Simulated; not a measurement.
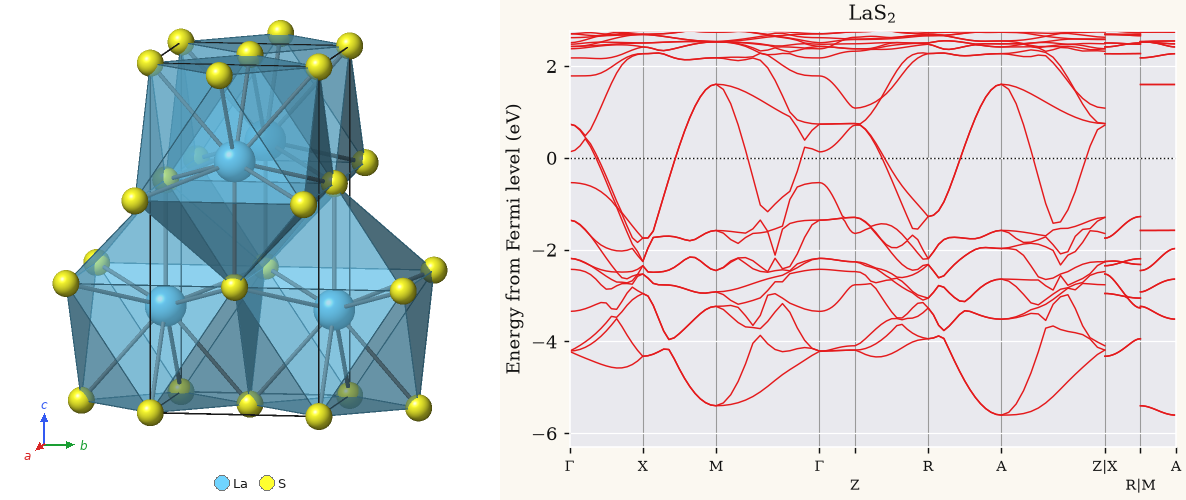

Write a caption that states what the plot shows.

Band structure of LaS2, space group P4/nmm (No. 129), 6 atoms in the cell (a = 4.046 Å, c = 8.318 Å (tetragonal axes)), beside the structure. Computed with an electronic-structure code: PBEsol, built-in PAW, no spin polarisation, no spin-orbit coupling, 7×7×4 k mesh, 420 eV cutoff, Fermi-Dirac smearing of 0.05 eV. Energies are counted from the Fermi level.

A metal: bands cross the Fermi level along this path. At Z the nearest levels lie 1.30 eV below and 0.71 eV above the Fermi level.

Spin-orbit coupling is left out, which matters for La. The PAW data sets were made with another functional. The cell is at −4 GPa in this functional. The cell comes from a database of computed structures, and whether it is the stable form of this composition wasn't checked. Bands are joined in order of energy, so crossings between the computed points show as kinks or gaps.

Time and hardware: the PBEsol band structure behind this (6 atoms in its input) took 14 s of wall time on 2 threads of Intel Xeon Platinum 8375C (Ice Lake), with a peak memory of 0.65 GiB. The host was shared, and the program was a development build.
